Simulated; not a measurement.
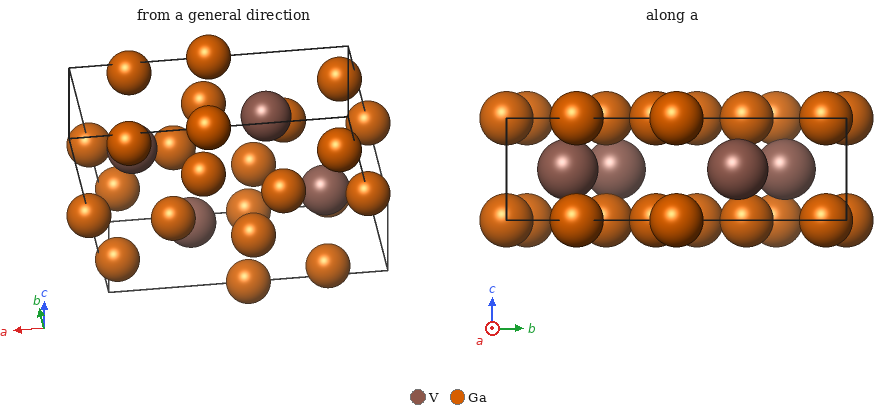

Drawn in the spheres-only manner and seen from a general direction and along the a axis. Lines trace the edges of the conventional unit cell.

The lattice constants are a = 8.968 Å, b = 8.968 Å, c = 2.693 Å, α = 90.00°, β = 90.00°, γ = 90.00°.

What is the formula unit?

Answer. V2Ga5. The cell holds 4 V, 10 Ga, counting shared atoms by their share.

Give the space group.

Answer. P4/mbm (No. 127), with V on 4h, Ga on 8i and Ga on 2d.

The initial geometry was a structure as deposited in the Crystallography Open Database. Earlier steps of the study may have refined or changed the cell and positions. It was the input of a calculation with the program.

The PBE single point behind this (14 atoms in its input) took 97 s of wall time on one thread of AMD EPYC 7B13 (Zen 3), with a peak memory of 0.91 GiB. The host was shared, and the program was a development build.
